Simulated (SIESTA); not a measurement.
**NiPt: 7 runs along one coordinate**

System: NiPt (R-3m, 2 atoms in the cell).
Method: Kohn-Sham DFT of a periodic cell, PBEsol, PseudoDojo 0.4 standard, converted to PSML, spin-polarised (SIESTA 5.4.2).

The 7 runs differ only in the geometry, by an even scaling of the cell at fixed fractional positions. The structure derives from a Materials Project entry.

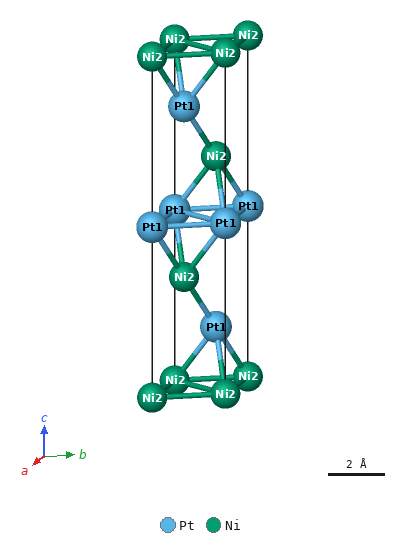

Figure 1. The structure of run 4 (ball-and-stick view of the cell 3 times as large as that of the calculation, set on its symmetry axes, seen slightly off an axis; atoms are numbered from 1 in the order of the input). An atom can appear more than once, as a periodic image.

**Input of run 4**
```
SystemName                      NiPt
SystemLabel                     NiPt
NumberOfSpecies                 2
NumberOfAtoms                   2
%block ChemicalSpeciesLabel
  1  78 Pt
  2  28 Ni
%endblock ChemicalSpeciesLabel

LatticeConstant                 1.0 Ang
%block LatticeVectors
     1.3535998424     0.7815012334     4.2296453483
    -1.3535998424     0.7815012334     4.2296453483
     0.0000000000    -1.5630024668     4.2296453483
%endblock LatticeVectors
AtomicCoordinatesFormat         Fractional
%block AtomicCoordinatesAndAtomicSpecies
     0.5000000000     0.5000000000     0.5000000000  1  Pt
     0.0000000000     0.0000000000     0.0000000000  2  Ni
%endblock AtomicCoordinatesAndAtomicSpecies

%block kgrid.MonkhorstPack
    8   0   0  0.0
    0   8   0  0.0
    0   0   8  0.0
%endblock kgrid.MonkhorstPack
XC.Functional                   GGA
XC.Authors                      PBEsol
PAO.BasisSize                   DZP
PAO.EnergyShift                 0.003 Ry
Mesh.Cutoff                     800 Ry
Spin                            polarized
%block DM.InitSpin
    1   0.000
    2   1.000
%endblock DM.InitSpin
OccupationFunction              FD
ElectronicTemperature           0.05 eV
MaxSCFIterations                200
SCF.MustConverge                false
SCF.Mixer.Method                Pulay
SCF.Mixer.Weight                0.1
SCF.Mixer.History               10
SCF.DM.Tolerance                5.0e-05
SCF.H.Tolerance                 1.0e-03 eV
WriteForces                     true
Charge.Mulliken                 end
%block PAO.Basis
  Pt 5
  n=5 0 2
    2.732 0.000
  n=6 0 2
    7.268 0.000
  n=5 1 2
    3.260 0.000
  n=6 1 1
    7.268
  n=5 2 2
    5.669 0.000
  Ni 5
  n=3 0 2
    2.437 0.000
  n=4 0 2
    7.067 0.000
  n=3 1 2
    2.721 0.000
  n=4 1 1
    7.067
  n=3 2 2
    4.466 0.000
%endblock PAO.Basis
```

Command:
```bash
siesta NiPt.fdf > NiPt.out 2>&1
```

Lattice vectors (Å) and fractional positions of run 4:
```
   1.353600    0.781501    4.229645
  -1.353600    0.781501    4.229645
   0.000000   -1.563002    4.229645
Pt  0.500000  0.500000  0.500000
Ni  0.000000  0.000000  0.000000
```

Run 2 differs from it as follows:
```diff
-     1.3535998424     0.7815012334     4.2296453483
-    -1.3535998424     0.7815012334     4.2296453483
-     0.0000000000    -1.5630024668     4.2296453483
+     1.3353057101     0.7709391112     4.1724809712
+    -1.3353057101     0.7709391112     4.1724809712
+     0.0000000000    -1.5418782223     4.1724809712
```

**Results, with one run withheld**

```tsv
run	volume per atom (Å³)	free energy per atom, from the lowest run given (meV)	pressure (GPa)
1	12.617	16.72	10.99
2	12.886	?	?
3	13.154	0.00	−1.17
4	13.423	6.29	−5.97
5	13.691	19.49	−9.67
6	13.960	38.98	−13.60
7	14.228	64.86	−17.13
```

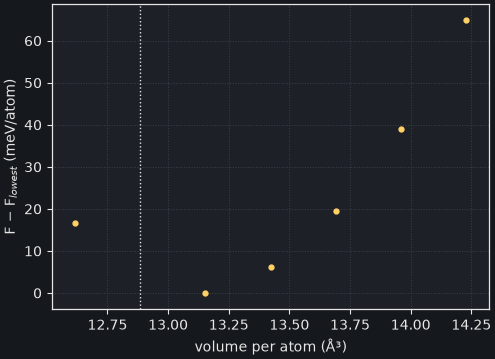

Figure 2. Free energy per atom of the runs given; the dotted line marks run 2.

Fit the runs given and predict run 2.

A cubic polynomial in V^(−2/3) (the Birch–Murnaghan form), fitted to the 6 runs given, misses them by at most 0.32 meV per atom. With x = V^(−2/3) − 0.17642 Å⁻², it reads F = 8.9111 − 5030.8 x + 7.0112e+05 x² + 4.8392e+06 x³ (meV per atom). At run 2 it gives 3.31 meV per atom, and the run itself gives 3.22. The slope of the fit gives a pressure −dF/dV of 4.75 GPa there, and the run prints 5.08 GPa. The two needn't agree exactly: the fit is approximate, and the printed stress carries an error of its own. The fit has its minimum at 13.107 Å³ per atom, where V d²F/dV² gives 264 GPa. Cell shape and fractional positions are held, so this is the stiffness under even scaling; the relaxed bulk modulus wasn't computed.

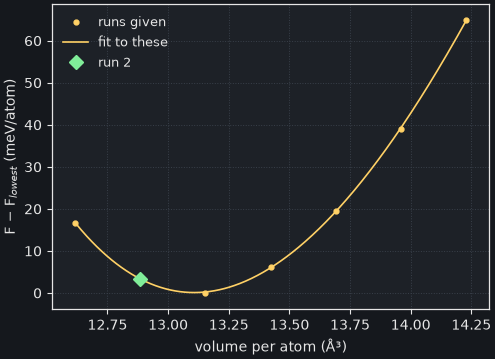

Figure 3. The fit and the withheld run.

**Some lines of the output (run 2)**
```
[...]
outcell: Cell volume (Ang**3)        :     25.7719
stepf: Fermi-Dirac step function
siesta: Etot    =     -8103.665392
siesta: FreeEng =     -8103.680849
        iscf     Eharris(eV)        E_KS(eV)     FreeEng(eV)     dDmax    Ef(eV) dHmax(eV)
siesta: E_KS(eV) =            -8113.8039
siesta: E_KS - E_eggbox =     -8113.8039
siesta: Etot    =     -8113.803893
siesta: FreeEng =     -8113.828479
siesta:         Fermi =      -3.976730
siesta: Cell volume =         25.771898 Ang**3
    Orbital volume contribution        =           1.657228 eV
```

Notes: Points of doubt noted for this run: mulliken charges of long orbitals. Spin–orbit coupling is left out, which matters for Pt. With a small basis of atomic orbitals these values can differ much from converged plane-wave results.

Time and hardware: 7 timed runs behind this (PBEsol single point; inputs of 2 atoms) took 3.2 to 4.2 min of wall time each (median 3.6 min), on one thread of Arm Neoverse V2. The hosts were shared, so the times are rough.
